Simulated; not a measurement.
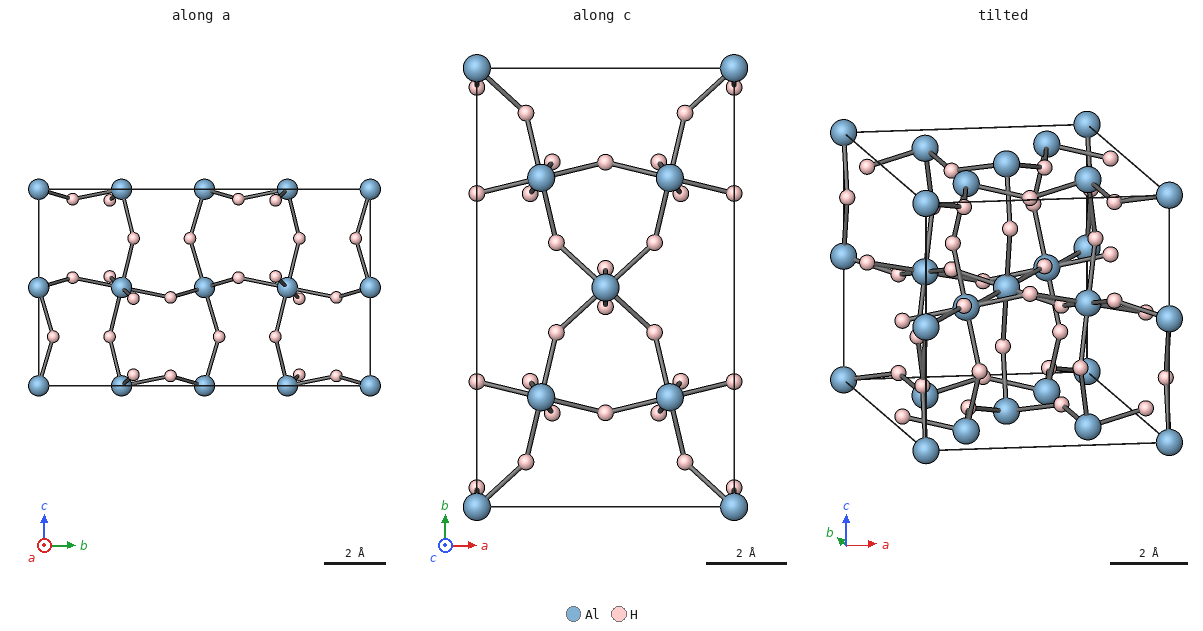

Structure drawing (ball-and-stick), viewed along the a axis, along the c axis and slightly off an axis. Thin lines show the conventional unit cell, with boundary atoms drawn in all their periodic places.

Lattice: a = 6.468 Å, b = 11.033 Å, c = 6.540 Å, α = 90.00°, β = 90.00°, γ = 90.00°.

The composition is AlH3.

What are the crystal system and the lattice centring?

Base-centred orthorhombic.

Which atoms are bonded to Al?

Six H in an octahedral arrangement at about 1.7 Å.

What is H bonded to?

Two Al in a bent arrangement at about 1.7 Å.

Does the bonding give isolated units, chains, sheets or a framework?

The bonds build a three-dimensional framework.

The model was built from a structure listed in the Materials Project. Earlier steps of the study may have refined or changed the cell and positions. It was set up as input for a calculation with the program.

Cost: the run behind this (24 atoms in its input) was stopped at its time limit after 3.9 min of wall time on one thread of Arm Neoverse V1. The host was shared with other jobs. The program was a development build.
